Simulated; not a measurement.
Input file:

```
crystal:
  lattice:
    - [-7.3704169265, 1.0e-10, -6.757906724]
    - [3.6852084633, 6.3829682948, -6.757906724]
    - [3.6852084632, -6.3829682949, -6.757906724]
  atoms:
    - { symbol: Zr, position: [0.4996089267, 1.00033154, 0.499988158] }
    - { symbol: Zr, position: [0.6671966865, 0.1677881133, 0.164035459] }
    - { symbol: Zr, position: [0.1636542455, 0.1680652647, 0.6672384609] }
    - { symbol: Zr, position: [0.6671714273, 0.6646624771, 0.6679335995] }
    - { symbol: Zr, position: [0.332921582, 0.3336793045, 0.3330695159] }
    - { symbol: Zr, position: [-0.0018095748, 0.0023892264, -0.0014955281] }
    - { symbol: Zr, position: [0.8327041972, 0.8335361071, 0.3332222343] }
    - { symbol: Zr, position: [0.5019568798, 0.4995208512, -0.0011858066] }
    - { symbol: Zr, position: [0.3325311695, 0.833510783, 0.8328978835] }
    - { symbol: Zr, position: [0.9982752238, 0.4991503135, 0.5020997576] }
    - { symbol: Zr, position: [0.1659629449, 0.6667843411, 0.1662601486] }
    - { symbol: S, position: [0.405351031, 0.2389440704, 0.5709323943] }
    - { symbol: S, position: [0.0713068781, 0.9046750446, 0.2388841549] }
    - { symbol: S, position: [0.2393193708, 0.0711021723, 0.9050525775] }
    - { symbol: S, position: [0.7381304176, 0.0713211964, 0.4058320268] }
    - { symbol: S, position: [0.2387809278, 0.5722227263, 0.4040211307] }
    - { symbol: S, position: [0.8996970835, 0.2346217036, 0.0655920716] }
    - { symbol: S, position: [0.570287589, 0.9065154098, 0.7386653808] }
    - { symbol: S, position: [0.403599515, 0.7399914128, 0.071643667] }
    - { symbol: S, position: [0.0658497434, 0.4005129725, 0.734087957] }
    - { symbol: S, position: [0.9048353054, 0.7404554781, 0.570629867] }
    - { symbol: S, position: [0.5704525283, 0.4055503141, 0.2399843685] }
    - { symbol: S, position: [0.7336695721, 0.5677997619, 0.9006100007] }
    - { symbol: S, position: [0.7652717972, 0.4327689322, 0.5989980346] }
    - { symbol: S, position: [0.4266094341, 0.0950668842, 0.2620547805] }
    - { symbol: S, position: [0.59860561, 0.2662101632, 0.9322865414] }
    - { symbol: S, position: [0.0953600786, 0.2616274318, 0.4259827844] }
    - { symbol: S, position: [0.5941277665, 0.7625595079, 0.4271486936] }
    - { symbol: S, position: [0.2601623259, 0.4282386928, 0.095220863] }
    - { symbol: S, position: [0.9321515212, 0.0980467548, 0.7649843283] }
    - { symbol: S, position: [0.760586801, 0.9265186799, 0.095763488] }
    - { symbol: S, position: [0.4259878916, 0.5960778678, 0.7611314974] }
    - { symbol: S, position: [0.2617371174, 0.9273947916, 0.594269725] }
    - { symbol: S, position: [0.9272778081, 0.5958307192, 0.2603036774] }
    - { symbol: S, position: [0.0948651447, 0.760584946, 0.9275756951] }
  host:
    lattice:
      - [3.6852084633, 0.0, 0.0]
      - [-1.8426042316, 3.1914841474, 0.0]
      - [0.0, 0.0, 6.757906724]
    atoms:
      - { symbol: Zr, position: [0.0, 0.0, 0.0] }
      - { symbol: S, position: [0.6666666667, 0.3333333333, 0.785683562] }
      - { symbol: S, position: [0.3333333333, 0.6666666667, 0.214316438] }
basis:
  ecutwfc: 420
  xc_grid: 2
kpoints:
  mp_grid: { grid: [2, 2, 2], shift: [0.5, 0.5, 0.5] }
hamiltonian:
  xc: pbe
scf:
  occupations: { method: gaussian, width: 0.01 }
output:
  forces: true
  stress: false
  eigenvalues: true
  charged_corrections:
    defect_position: [0.83333333, 0.33333333, 0.83333333]
    epsilon: [[53.0181, 0.0, 0.0], [0.0, 53.0181, 0.0], [0.0, 0.0, 3.7274]]
  write_density: true
  write_potential: true
  elf: true
  volumetric_format: npy
relax:
  adjacent_minimum: "off"
  f_tol: 0.025
  max_steps: 45
```

Run with:

```sh
dft run input.yaml --threads 4 --pin off --max-ram 10240MiB --backend cpu --events-out ev --progress --plain --runs-dir out
```

The fields are those of the run's last geometry, not of the input's.

Theory: DFT PBE, scalar-relativistic, plane waves, PAW.

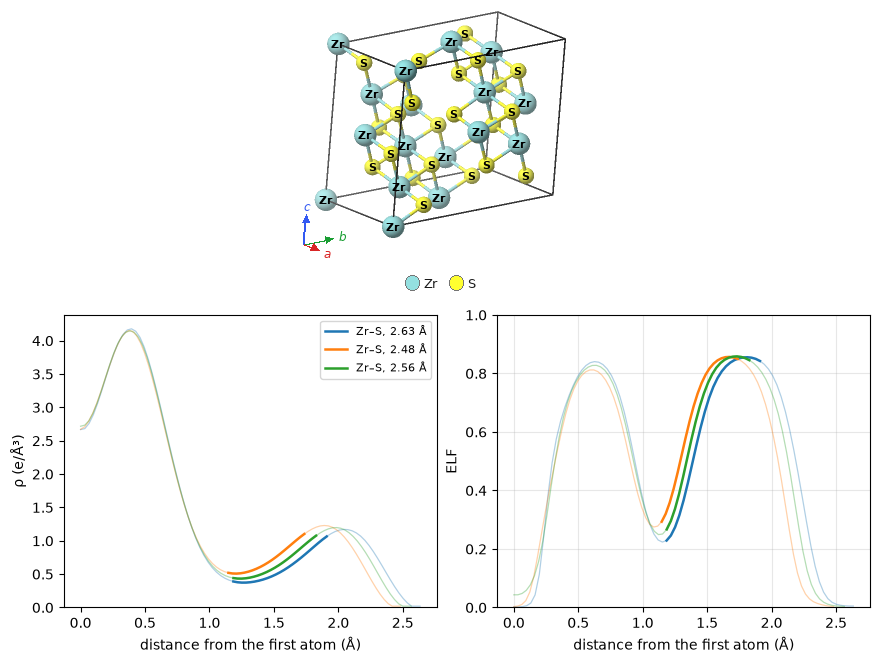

Zr11S24 (cell with a defect). Valence charge density (pseudo) and ELF along straight lines between neighbouring atoms. Thin, pale parts lie inside the atomic spheres. The structure is drawn too.

Core electrons are frozen (PAW), and the valence fields are smoothed inside the atomic spheres.

### Compare the contacts.

Zr–S (2.63 Å): ρ is about 0.38 e/Å³ halfway; the ELF peaks at about 0.85 in the valence shell of S, 0.8 Å from its nucleus, and is about 0.35 at the midpoint.
Zr–S (2.48 Å): the density is about 0.51 e/Å³ at the midpoint; the ELF peaks at about 0.85 in the valence shell of S, 0.8 Å from its nucleus, and is about 0.40 at the midpoint.
Zr–S (2.56 Å): ρ is about 0.44 e/Å³ halfway; the ELF peaks at about 0.85 in the valence shell of S, 0.8 Å from its nucleus, and is about 0.40 at the midpoint.

The PBE relaxation behind this (35 atoms in its input) took 57 s (wall time) on 4 threads of AMD EPYC 9R45 (Zen 5), with a peak memory of 3.1 GiB. The machine was shared, so the time is rough. The program was a development build.
